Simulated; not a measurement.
# What a change does: single-point calculation on AlCu$_{3}$

System: AlCu$_{3}$ (P6₃/mmc, 8 atoms in the cell).
Method of run A: DFT PBEsol, scalar-relativistic, plane waves, PAW, no spin polarisation.

The structure derives from a Materials Project entry. Text and figures count atoms from 1; the logs count them from 0 in places.

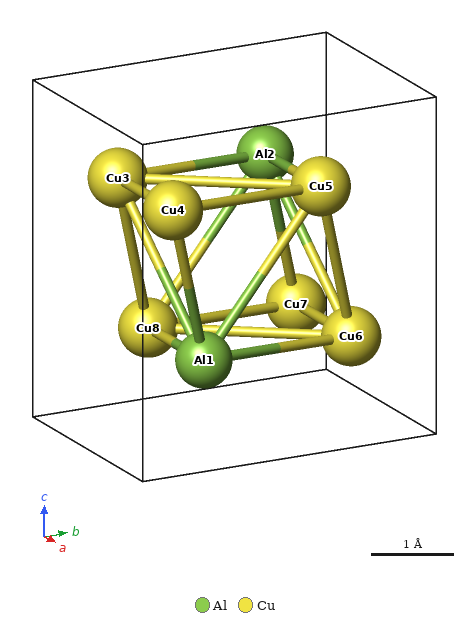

The input geometry (ball-and-stick view of the cell of the calculation, seen slightly off an axis; atoms are numbered from 1 in the order of the input). Near neighbours in the crystal (not all of them lie inside the picture): Al has 12 Cu at 2.57 to 2.58 Å; Cu has 4 Al at 2.57 to 2.58 Å and 8 Cu at 2.55 to 2.59 Å.

**The input, run A**
```yaml
crystal:
  lattice:
    - [5.137917364, 0.0, 0.0]
    - [-2.568958682, 4.4495669597, 0.0]
    - [0.0, 0.0, 4.20614006]
  atoms:
    - { symbol: Al, position: [0.6666666667, 0.3333333333, 0.25] }
    - { symbol: Al, position: [0.3333333333, 0.6666666667, 0.75] }
    - { symbol: Cu, position: [0.3310647133, 0.1655323567, 0.75] }
    - { symbol: Cu, position: [0.8344676433, 0.1655323567, 0.75] }
    - { symbol: Cu, position: [0.8344676433, 0.6689352867, 0.75] }
    - { symbol: Cu, position: [0.6689352867, 0.8344676433, 0.25] }
    - { symbol: Cu, position: [0.1655323567, 0.8344676433, 0.25] }
    - { symbol: Cu, position: [0.1655323567, 0.3310647133, 0.25] }
basis:
  ecutwfc: 420
kpoints:
  mp_grid: { grid: [12, 12, 8] }
hamiltonian:
  xc: pbesol
scf:
  occupations: { method: gaussian, width: 0.1 }
output:
  forces: true
  stress: true
  eigenvalues: true
```

Command:
```bash
dft run input.yaml --threads 2 --pin off --max-ram 5120MiB --backend cpu --events-out ev --progress --plain --runs-dir out
```

Hardware: 2 threads of Intel Xeon @ 2.70GHz, 189 GiB of memory available, shared host.

**Output, shortened to warnings, some set-up lines, iterations and results (run A)**
```
Basis set: ecut = 420 eV, 1881 PW (Γ), exchange–correlation on 72×72×60 points (8 copies of the dense FFT grid, shifted against one another)
Symmetry: 24 space group operations
k-points: 95 of 1152
Initial density: superposition of atomic densities (neutral atoms: chi_scale 0, normalization atom), corrected by the library's trained network
[...]
SCF iter   1: F=—  HF=-40583.364782 eV  |F-HF|=—  |Δ(HF+E_count)|=         —  Δρ=1.52e-2  dr2=1.12e-1  ethr=1.77e-3  ⟨swp⟩=5.2  Hψ=24687  notcnv=0  defer=106
SCF iter   2: F=—  HF=-40583.339226 eV  |F-HF|=—  |Δ(HF+E_count)|=   2.56e-2  Δρ=1.33e-3  dr2=1.52e-3  ethr=9.30e-5  ⟨swp⟩=2.1  Hψ=11602  notcnv=0  defer=468
SCF iter   3: F=—  HF=-40583.338048 eV  |F-HF|=—  |Δ(HF+E_count)|=   1.18e-3  Δρ=1.64e-3  dr2=1.70e-3  ethr=1.27e-6  ⟨swp⟩=2.0  Hψ=11478  notcnv=0  defer=468
SCF iter   4: F=—  HF=-40583.337528 eV  |F-HF|=—  |Δ(HF+E_count)|=   5.20e-4  Δρ=5.76e-4  dr2=2.77e-4  ethr=1.27e-6  ⟨swp⟩=2.6  Hψ=9815  notcnv=0  defer=468
SCF iter   5: F=—  HF=-40583.337457 eV  |F-HF|=—  |Δ(HF+E_count)|=   7.12e-5  Δρ=1.55e-4  dr2=3.66e-5  ethr=2.31e-7  ⟨swp⟩=2.0  Hψ=9338  notcnv=0  defer=468
SCF iter   6: F=—  HF=-40583.337370 eV  |F-HF|=—  |Δ(HF+E_count)|=   8.64e-5  Δρ=3.33e-5  dr2=2.13e-6  ethr=3.05e-8  ⟨swp⟩=2.0  Hψ=9756  notcnv=0  defer=468
SCF iter   7: F=-40583.337369 eV  HF=-40583.337369 eV  |F-HF|=3.15e-8  |Δ(HF+E_count)|=   1.21e-6  Δρ=5.81e-6  dr2=3.76e-8  ethr=8.33e-11  ⟨swp⟩=7.8  Hψ=31791  notcnv=0
SCF 1 converged in 7 iterations: F = -40583.337369 eV  dr2 = 3.76e-8
SCF converged after 7 iterations
Free energy (F): -40583.337369 eV
Harris-Foulkes:  -40583.337369 eV  (|F-HF|=3.15e-8)
Internal energy: -40583.321914 eV  (E = F + TS)
E sigma→0 (E₀):  -40583.329641 eV
Entropy (-TS):   -0.015455 eV (-1.932 meV/atom)
Fermi energy:    15.352224 eV
--- Per-component energies (eV) ---
  E_band       = -2313.185890
  E_kinetic    = 1852.351849
  E_local      = -27969.498110  (includes V_loc(G=0)·N_el)
  E_nonlocal   = 2359.186077
  E_hartree    = 12445.176416
  E_xc         = -618.157236
  E_vxc        = -757.543246  (∫ρ·V_xc dr)
  E_paw        = -10658.789726  (= ΣΔE_a)
  E_vpaw       = -2688.023162  (= ΣTr[D̂ρ^β])
  E_aug_tail   = 0.001481  (compensation charges beyond the density's cutoff)
  E_ewald      = -17994.868155
  E_core_change = 1.275491  (= ΣΔE_core)
  E_smearing   = -0.015455  (= −TS)
  E_closure    = 0.000000  (closes the sum)
  Σ components = -40583.337369   (vs F -40583.337369, Δ=0.00e0)
--- Forces (eV/Å), atoms counted from 1 ---
  atom   1  Al     0.00000000    -0.00000000     0.00000000
  atom   2  Al    -0.00000000     0.00000000     0.00000000
  atom   3  Cu    -0.01937213    -0.01118450     0.00000000
  atom   4  Cu     0.01937213    -0.01118450     0.00000000
  atom   5  Cu    -0.00000000     0.02236901     0.00000000
  atom   6  Cu     0.01937213     0.01118450     0.00000000
  atom   7  Cu    -0.01937213     0.01118450     0.00000000
  atom   8  Cu     0.00000000    -0.02236901     0.00000000
  max |Σ_I F_I| component: 3.47e-18 eV/Å
--- Stress (GPa, compression-positive) ---
       -0.373732       0.000000       0.000000
        0.000000      -0.373732       0.000000
        0.000000       0.000000      -1.649585
  P = ⅓ Tr σ = -0.7990 GPa (-7.990 kbar)
```

For run B the input was changed thus:
```diff
-  xc: pbesol
+  xc: lda
```

How does run B compare with run A?

The total energies belong to different methods, so their difference says nothing on which is more stable or more accurate. The pressure goes from −0.80 to −6.22 GPa. The largest force goes from 0.022 to 0.047 eV/Å. The functional changes from PBEsol to LDA. Along LDA, PBEsol, PBE and RPBE the binding weakens and the preferred volume grows, so the same cell is under more pressure with the later ones. The SCF takes 8 iterations against 7.

**Output, shortened to warnings, some set-up lines, iterations and results (run B)**
```
Basis set: ecut = 420 eV, 1881 PW (Γ)
Symmetry: 24 space group operations
k-points: 95 of 1152
Initial density: superposition of atomic densities (neutral atoms: chi_scale 0, normalization atom), corrected by the library's trained network
[...]
SCF iter   1: F=—  HF=-40361.700616 eV  |F-HF|=—  |Δ(HF+E_count)|=         —  Δρ=1.60e-2  dr2=9.99e-2  ethr=1.77e-3  ⟨swp⟩=5.2  Hψ=24721  notcnv=0  defer=93
SCF iter   2: F=—  HF=-40361.672236 eV  |F-HF|=—  |Δ(HF+E_count)|=   2.84e-2  Δρ=2.31e-3  dr2=6.18e-3  ethr=8.32e-5  ⟨swp⟩=2.0  Hψ=11680  notcnv=0  defer=476
SCF iter   3: F=—  HF=-40361.670715 eV  |F-HF|=—  |Δ(HF+E_count)|=   1.52e-3  Δρ=2.09e-3  dr2=2.96e-3  ethr=5.15e-6  ⟨swp⟩=2.6  Hψ=10930  notcnv=0  defer=476
SCF iter   4: F=—  HF=-40361.669919 eV  |F-HF|=—  |Δ(HF+E_count)|=   7.96e-4  Δρ=3.96e-4  dr2=2.94e-4  ethr=2.47e-6  ⟨swp⟩=2.0  Hψ=8469  notcnv=0  defer=476
SCF iter   5: F=—  HF=-40361.669835 eV  |F-HF|=—  |Δ(HF+E_count)|=   8.38e-5  Δρ=9.12e-5  dr2=7.17e-6  ethr=2.45e-7  ⟨swp⟩=2.0  Hψ=9696  notcnv=0  defer=476
SCF iter   6: F=—  HF=-40361.669840 eV  |F-HF|=—  |Δ(HF+E_count)|=   4.80e-6  Δρ=3.20e-5  dr2=9.85e-7  ethr=5.97e-9  ⟨swp⟩=2.0  Hψ=9810  notcnv=0  defer=476
SCF iter   7: F=—  HF=-40361.669840 eV  |F-HF|=—  |Δ(HF+E_count)|=   8.13e-9  Δρ=1.21e-5  dr2=1.78e-7  ethr=8.21e-10  ⟨swp⟩=2.4  Hψ=12375  notcnv=0  defer=476
SCF iter   8: F=-40361.669840 eV  HF=-40361.669840 eV  |F-HF|=7.86e-9  |Δ(HF+E_count)|=   3.91e-8  Δρ=2.25e-6  dr2=7.08e-9  ethr=8.33e-11  ⟨swp⟩=8.6  Hψ=27053  notcnv=0
SCF 1 converged in 8 iterations: F = -40361.669840 eV  dr2 = 7.08e-9
SCF converged after 8 iterations
Free energy (F): -40361.669840 eV
Harris-Foulkes:  -40361.669840 eV  (|F-HF|=7.86e-9)
Internal energy: -40361.654496 eV  (E = F + TS)
E sigma→0 (E₀):  -40361.662168 eV
Entropy (-TS):   -0.015344 eV (-1.918 meV/atom)
Fermi energy:    15.132337 eV
--- Per-component energies (eV) ---
  E_band       = -2328.329090
  E_kinetic    = 1854.746310
  E_local      = -27993.222545  (includes V_loc(G=0)·N_el)
  E_nonlocal   = 2376.251871
  E_hartree    = 12449.036882
  E_xc         = -618.791257
  E_vxc        = -759.190659  (∫ρ·V_xc dr)
  E_paw        = -10437.618200  (= ΣΔE_a)
  E_vpaw       = -2704.985551  (= ΣTr[D̂ρ^β])
  E_aug_tail   = 0.001206  (compensation charges beyond the density's cutoff)
  E_ewald      = -17994.868155
  E_core_change = 2.809394  (= ΣΔE_core)
  E_smearing   = -0.015344  (= −TS)
  E_closure    = -0.000000  (closes the sum)
  Σ components = -40361.669840   (vs F -40361.669840, Δ=0.00e0)
--- Forces (eV/Å), atoms counted from 1 ---
  atom   1  Al     0.00000000    -0.00000000     0.00000000
  atom   2  Al    -0.00000000     0.00000000     0.00000000
  atom   3  Cu    -0.04042756    -0.02334086     0.00000000
  atom   4  Cu     0.04042756    -0.02334086     0.00000000
  atom   5  Cu    -0.00000000     0.04668173     0.00000000
  atom   6  Cu     0.04042756     0.02334086     0.00000000
  atom   7  Cu    -0.04042756     0.02334086     0.00000000
  atom   8  Cu     0.00000000    -0.04668173     0.00000000
  max |Σ_I F_I| component: 3.47e-17 eV/Å
--- Stress (GPa, compression-positive) ---
       -5.836554       0.000000       0.000000
        0.000000      -5.836554       0.000000
        0.000000       0.000000      -6.999538
  P = ⅓ Tr σ = -6.2242 GPa (-62.242 kbar)
```

**The two runs side by side**

| quantity | run A | run B |
| --- | --- | --- |
| outcome | converged | converged |
| free energy per atom (eV) | −5072.9172 | −5045.2087 |
| energy per atom, smearing taken to zero (eV) | −5072.9162 | −5045.2078 |
| gap on the mesh (eV) | 0.00 | 0.00 |
| pressure (GPa) | −0.80 | −6.22 |
| largest force (eV/Å) | 0.022 | 0.047 |
| SCF iterations | 7 | 8 |
| irreducible k-points | 95 | 95 |
| plane waves at Γ | 1881 | 1881 |
| wall time (shared host) | 19 s | 23 s |

For run B: The cell is under a tension of 6.2 GPa at this level, so it is not at its volume of zero pressure.
